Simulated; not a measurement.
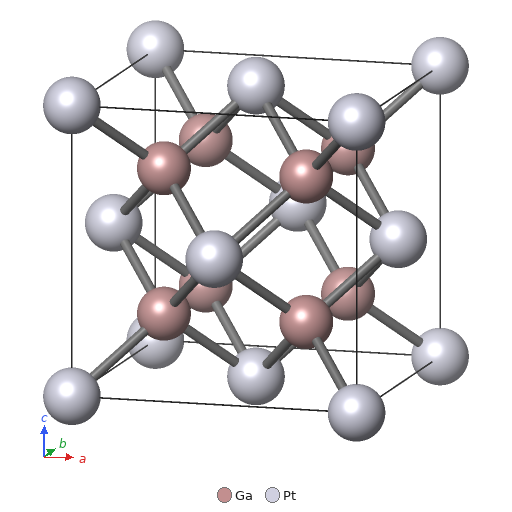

System: Ga₂Pt, space group Fm-3m (No. 225). The picture shows the conventional cell.

Starting cell:
```
CELL_PARAMETERS angstrom
0.00000 2.95550 2.95550
2.95550 0.00000 2.95550
2.95550 2.95550 0.00000
ATOMIC_POSITIONS crystal
Ga 0.25000 0.25000 0.25000
Ga 0.75000 0.75000 0.75000
Pt 0.00000 0.00000 0.00000
```

Calculation: periodic Kohn-Sham DFT of a crystal at fixed atoms, scaled to the stated factor times the given cell; pressure positive in compression. Level: PBEsol.

method all-electron PAW; relativity scalar; k mesh 12×12×12; occupations Fermi–Dirac; smearing width 0.05 eV; nucleus Gaussian.

V(given) is 17.21 Å³/atom.

Predict the pressure against V/V(given). The V/V(given) takes the values 0.94, 0.98, 1.00, 1.01, 1.04.

The pressure falls from 10.5 GPa at V/V(given) 0.94 to −4.1 GPa at 1.04, and changes sign near 1.00. The volume at zero pressure from a fit of the pressures is 17.3 Å³/atom. The bulk modulus from that fit is 132 GPa.

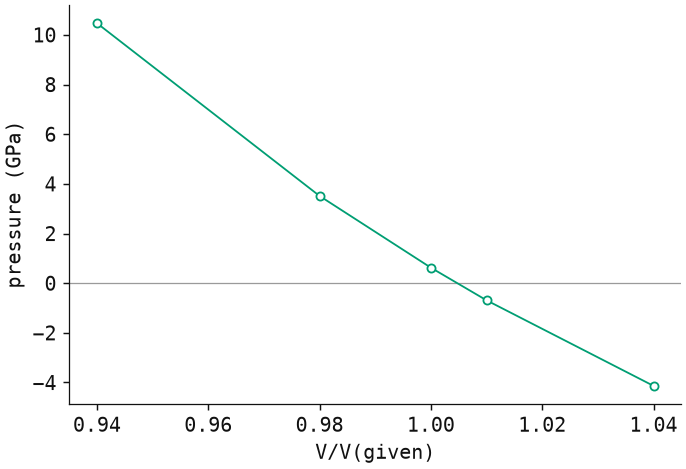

Note: no spin-orbit coupling on heavy atoms.

Cost: 5 timed runs behind this (inputs of 3 atoms) took 32 to 59 s of wall time each (median 42 s), on one thread of Arm Neoverse V1. Launch command: `dft run input.yaml --threads 1 --pin off --max-ram 4096MiB --backend cpu --events-out ev --progress --plain --runs-dir out`. The hosts were shared, so the times are rough. The program was a development build.
